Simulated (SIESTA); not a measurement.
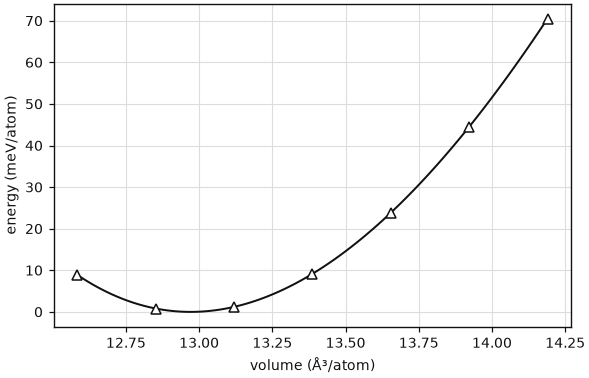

Plotted: energy against volume.

Method: DFT in numerical atomic orbitals with pseudopotentials, no spin polarisation; energies at scaled volumes of the given cell, shape and fractions fixed, counted from the fit's minimum, third-order Birch-Murnaghan fit (SIESTA 5.4.2). Level: LDA.

Q: For which of these solids was it computed?
A. ZrSe₂, P-3m1 (No. 164)
B. AlRu, Pm-3m (No. 221)
C. RuS₂, Pa-3 (No. 205)

A: B, AlRu: energy from 0.79 meV/atom to 70.54 meV/atom, V0 12.97 Å³/atom, B0 233 GPa. The others give: RuS₂, energy from 0.04 meV/atom to 49.45 meV/atom, V0 14.46 Å³/atom, B0 203 GPa; ZrSe₂, energy from 0.03 meV/atom to 38.57 meV/atom, V0 25.32 Å³/atom, B0 88 GPa.

For AlRu, limits of the calculation: mulliken charges mean little with such far-reaching orbitals.

For RuS₂, limits of the calculation: mulliken charges mean little with such far-reaching orbitals; the atomic fractions, and in a volume scan the shape, are frozen while scaling, which makes layered, chain and framework solids too stiff.

For ZrSe₂, limits of the calculation: mulliken charges mean little with such far-reaching orbitals; the atomic fractions, and in a volume scan the shape, are frozen while scaling, which makes layered, chain and framework solids too stiff.

Timing: 3 timed runs behind this (LDA equation of state; inputs of 2 to 12 atoms) took 7.4 to 25 min of wall time each, on one thread of Arm Neoverse V1 or Arm Neoverse V2. The hosts were shared with other jobs, which can slow a run.
